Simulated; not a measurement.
## Single-point calculation of Ti (part 2 of 2)

Continued. System: Ti (slab, 12 atoms in the cell). Method: DFT, PBEsol, plane waves, PAW, no spin polarisation; cutoff 30 eV, 9×9×1 k-mesh, Gaussian smearing of 0.1 eV. The structure derives from a Materials Project entry. Some settings of this run were made unusual or wrong on purpose.

Geometry of the input (Å; fractional positions):
```
4.5153  0.0000  0.0000
-2.2576  3.9104  0.0000
0.0000  0.0000  24.7958
Ti 0.3333  0.6667  0.3087
Ti 0.6667  0.3333  0.3087
Ti 0.0000  0.0000  0.3564
Ti 0.3333  0.6667  0.4160
Ti 0.6667  0.3333  0.4160
Ti 0.0000  0.0000  0.4712
Ti 0.3333  0.6667  0.5272
Ti 0.6667  0.3333  0.5272
Ti 0.0000  0.0000  0.5849
Ti 0.3333  0.6667  0.6399
Ti 0.6667  0.3333  0.6399
Ti 0.0000  0.0000  0.6911
```

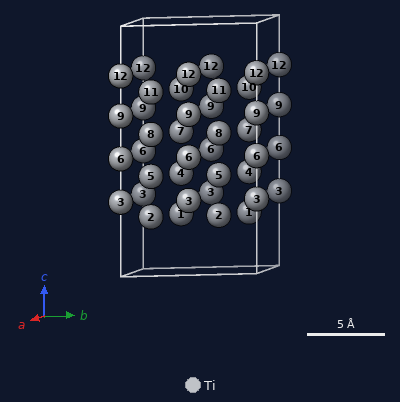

Fig. 1: The structure (spheres-only view of the 1 × 2 repeat of the cell, with the vacuum cut short, seen slightly off an axis; atoms are numbered from 1 in the order of the input).

```
the search or the solves at the SCF's close seem to have found levels that the self-consistency loop had missed (the run counts 1). By its estimate they hold under 1e-12 electrons; where the run keeps them, the occupations were computed again with them
SCF converged after 24 iterations
Free energy (F): -23951.171339 eV
Harris-Foulkes:  -23951.171339 eV  (|F-HF|=1.37e-8)
Internal energy: -23951.155656 eV  (E = F + TS)
E sigma→0 (E₀):  -23951.163497 eV
Entropy (-TS):   -0.015683 eV (-1.307 meV/atom)
Fermi energy:    11.019756 eV
Dipole field:    D = -0.053876 V/Å  (p = -0.130350 e·Å, saw-weighted, corrected)
Work function:   Φ+ = 38.0555 eV (in doubt: plateau slope 1.8e0 eV/Å)   Φ− = 37.3733 eV (in doubt: plateau slope 1.2e0 eV/Å)
Levels:          The Fermi level and band energies are counted from a zero that moves with the ramp; work functions are not
Vacuum region:   at the solve's end the planar-averaged density reaches 6.28e-3 e/Å³ inside the ramp window [0.9396, 0.0602] (bound 1e-5 e/Å³)
--- Per-component energies (eV) ---
  E_band       = -6631.610964
  E_kinetic    = 2363.538729
  E_local      = -131726.379630  (includes V_loc(G=0)·N_el)
  E_nonlocal   = -86.344601
  E_hartree    = 62504.875113
  E_xc         = -1405.110576
  E_vxc        = -1793.310384  (∫ρ·V_xc dr)
  E_paw        = -10855.518609  (= ΣΔE_a)
  E_vpaw       = -403.530365  (= ΣTr[D̂ρ^β])
  E_aug_tail   = 6.436615  (compensation charges beyond the density's cutoff)
  E_efield     = 0.003511  (sawtooth field / dipole correction)
  E_vefield    = -1.783752  (∫n·V_field dr)
  E_ewald      = 55245.671179
  E_core_change = 1.672612  (= ΣΔE_core)
  E_smearing   = -0.015683  (= −TS)
  E_closure    = 0.000000  (closes the sum)
  Σ components = -23951.171339   (vs F -23951.171339, Δ=0.00e0)
--- Forces (eV/Å), atoms counted from 1 ---
  atom   1  Ti    -0.00000000     0.00000000  -146.30583723
  atom   2  Ti    -0.00000000    -0.00000000  -146.30583723
  atom   3  Ti    -0.00000000     0.00000000   -78.52462971
  atom   4  Ti     0.00000000     0.00000000     5.89318783
  atom   5  Ti     0.00000000    -0.00000000     5.89318783
  atom   6  Ti     0.00000000     0.00000000     4.52478174
  atom   7  Ti     0.00000000     0.00000000    18.64978259
  atom   8  Ti     0.00000000    -0.00000000    18.64978259
  atom   9  Ti    -0.00000000     0.00000000   -11.12178342
  atom  10  Ti     0.00000000     0.00000000    84.80448938
  atom  11  Ti     0.00000000    -0.00000000    84.80448938
  atom  12  Ti     0.00000000    -0.00000000   159.17033853
  max |Σ_I F_I| component: 1.32e-1 eV/Å
--- Band table (eV; the first three rows and the last of 12) ---
  k-point 0: bands = ["-136.0027", "-132.4330", "-130.0596", "-124.0670", "-122.9070", "-119.8455", "-118.8936", "-118.0096", "-114.7904", "-109.6840", "-106.9615", "-104.8013", "-55.0038", "-55.0038", "-53.5285", "-53.5285", "-51.7407", "-51.6721", "-51.6721", "-49.4870", "-48.6976", "-48.2386", "-47.4010", "-45.9378", "-45.9378", "-45.6820", "-44.5494", "-44.5494", "-42.4724", "-41.7736", "-41.7736", "-40.9167", "-40.9167", "-40.8144", "-40.8144", "-40.0384", "-38.8733", "-37.3976", "-36.7168", "-36.7168", "-33.1957", "-33.1957", "-32.5516", "-30.7923", "-26.9134", "-26.9134", "-26.5739", "-26.5739", "-25.5689", "-23.6694", "-23.4361", "-23.4361", "-23.3038", "-23.3038", "-19.2869", "-19.2869", "-12.4277", "-12.4277", "-5.6389", "-4.8897", "-1.7271", "-1.7271", "-1.2751", "-1.2751", "4.8329", "8.3550", "8.3550", "9.3942", "10.0115", "16.0808", "16.0808", "19.8855", "22.9591", "22.9591", "23.3634", "27.3625", "27.8323", "29.0199", "29.0199", "29.6569", "29.6569", "30.0030", "31.4273", "31.4273", "34.3374", "35.5050", "37.5868"]
  k-point 1: bands = ["-131.6205", "-129.3371", "-127.8206", "-123.9192", "-122.2492", "-121.0985", "-119.2702", "-118.2756", "-115.2682", "-111.5743", "-108.0100", "-106.1386", "-53.8828", "-53.2073", "-52.3003", "-51.3193", "-50.8211", "-49.2060", "-48.9710", "-48.7957", "-48.3430", "-46.8845", "-46.2392", "-45.7456", "-45.1692", "-44.9391", "-44.4393", "-44.2970", "-43.7647", "-41.6042", "-41.5688", "-41.3640", "-40.9231", "-40.8972", "-40.3438", "-39.9653", "-38.7092", "-37.8785", "-37.4464", "-36.7455", "-34.4659", "-34.4419", "-30.7355", "-28.3050", "-28.2412", "-26.8435", "-26.3846", "-25.9048", "-25.8598", "-24.6613", "-23.4364", "-21.5325", "-20.0464", "-18.9028", "-17.5767", "-16.0197", "-15.7233", "-13.1085", "-10.8465", "-9.4085", "-4.5107", "-3.8629", "2.5775", "2.8774", "7.9386", "9.0751", "9.9651", "13.2026", "14.4910", "16.7327", "20.3213", "25.0433", "25.0705", "26.5395", "27.3925", "27.7798", "28.9315", "28.9676", "30.0497", "30.2402", "30.7725", "33.8368", "35.7215", "36.4379", "36.7440", "37.5812", "38.7785"]
  k-point 2: bands = ["-131.1021", "-127.3743", "-125.4584", "-124.3805", "-122.9788", "-121.2061", "-119.8911", "-117.5729", "-115.1184", "-113.7252", "-110.0283", "-105.7110", "-54.4824", "-53.4788", "-53.2189", "-51.3285", "-51.1235", "-50.5212", "-50.1287", "-47.2637", "-46.8619", "-46.4454", "-45.8813", "-45.6669", "-45.4169", "-44.3436", "-44.3338", "-44.0739", "-42.7317", "-42.2609", "-42.1646", "-41.2341", "-40.4250", "-40.2295", "-39.9163", "-39.3716", "-38.2222", "-37.9470", "-36.8390", "-35.6063", "-34.6218", "-34.1531", "-33.6460", "-30.8694", "-28.5500", "-26.9202", "-26.5111", "-25.8268", "-25.6141", "-25.4808", "-24.0025", "-22.8757", "-22.2801", "-21.8352", "-20.4154", "-16.2547", "-13.0261", "-12.6442", "-11.3228", "-9.1740", "-4.1360", "-3.4361", "3.3844", "4.2098", "6.3333", "10.8158", "10.9324", "12.0608", "16.2167", "16.8711", "17.1626", "23.9216", "24.0577", "25.5070", "25.9291", "26.4257", "27.6585", "29.3475", "31.6607", "32.3181", "32.5484", "34.6138", "35.7113", "35.7341", "36.0736", "36.9886", "39.6197"]
  k-point 11: bands = ["-133.0192", "-133.0192", "-129.7761", "-128.7535", "-128.7535", "-126.6915", "-122.8351", "-122.0075", "-122.0075", "-117.8129", "-117.8129", "-111.3733", "-56.0490", "-56.0490", "-55.9280", "-54.6504", "-54.6504", "-53.7029", "-51.4222", "-51.0601", "-51.0601", "-50.0573", "-50.0573", "-48.1439", "-47.3086", "-46.9064", "-46.9064", "-46.5997", "-46.5471", "-46.1202", "-46.1202", "-45.5346", "-45.5346", "-42.9008", "-42.9008", "-42.4570", "-40.7882", "-40.2113", "-39.9537", "-39.9537", "-37.3327", "-37.3327", "-35.7459", "-34.8915", "-34.8915", "-32.7781", "-32.7781", "-32.6063", "-29.4192", "-27.8717", "-27.8717", "-27.5113", "-26.0581", "-25.5031", "-25.5031", "-23.3213", "-23.3213", "-22.9609", "-22.9609", "-21.8016", "-21.5674", "-21.5674", "-19.6322", "-16.3104", "-15.5478", "-15.5478", "-15.2595", "-12.2790", "-12.2790", "-6.5606", "-6.5606", "-6.4776", "-1.8720", "-1.8720", "3.3710", "4.2466", "5.6694", "5.6694", "9.8997", "12.3769", "12.3769", "16.1122", "16.1122", "16.6268", "23.1810", "23.8459", "23.8459"]
```

## What the run reported

| quantity | value |
| --- | --- |
| outcome | converged |
| electrons treated | 144 |
| free energy | −23951.1713 eV |
| Fermi energy | 11.020 eV |
| gap on the k-point mesh | none (metallic) |
| largest force (length of the vector) | 159.170 eV/Å |
| wall time | 8.4 s |
| peak memory | 0.35 GiB |

## Diagnosis

This input holds a deliberate fault: a cutoff far too low (`basis.ecutwfc`). The plane-wave basis is far from complete, so energies, forces and above all the stress are wrong. The program still converged; that alone doesn't make its numbers results for the intended system. Notes on the run: the cutoff is below the recommended one; the density in the vacuum is higher than it should be, so vacuum levels may be off.

Hardware used: one thread of AMD EPYC 9R45 (Zen 5). The host was shared, and the program was a development build.
